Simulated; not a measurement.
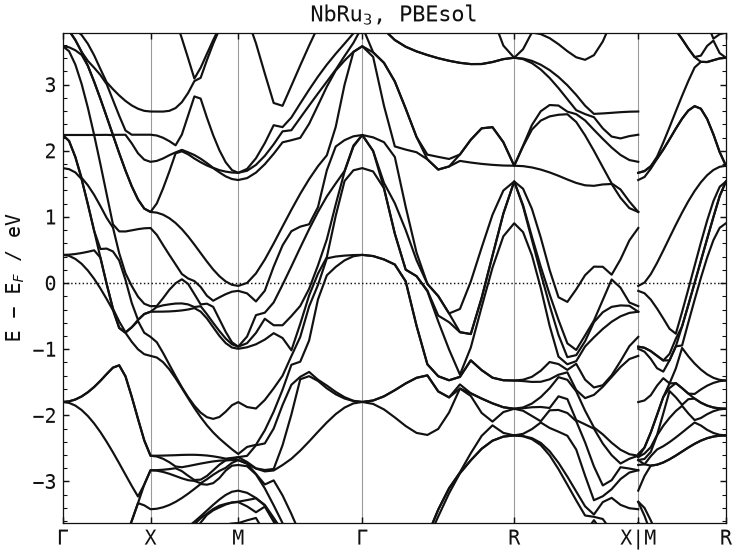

Describe the figure.

Band structure of NbRu₃, space group Pm-3m, 4 atoms in the cell (cubic a = 3.885 Å). Computed with an electronic-structure code: PBEsol, PseudoDojo stringent (PBEsol files), no spin polarisation, no spin-orbit coupling, 7×7×7 k mesh, 1143 eV cutoff, Fermi-Dirac smearing of 0.05 eV. Energies are counted from the Fermi level.

A metal: bands cross the Fermi level along this path. At X the nearest levels lie 0.35 eV below and 0.83 eV above the Fermi level.

The cell is at −7 GPa in this functional. The cell comes from a database of computed structures, and whether it is the stable form of this composition wasn't checked. Bands are joined in order of energy, so crossings between the computed points show as kinks or gaps.

Run time: the PBEsol band structure behind this (4 atoms in its input) needed 16 s of wall time on 2 threads of Arm Neoverse V1, with a peak memory of 0.65 GiB. The host was shared, and the program was a development build.
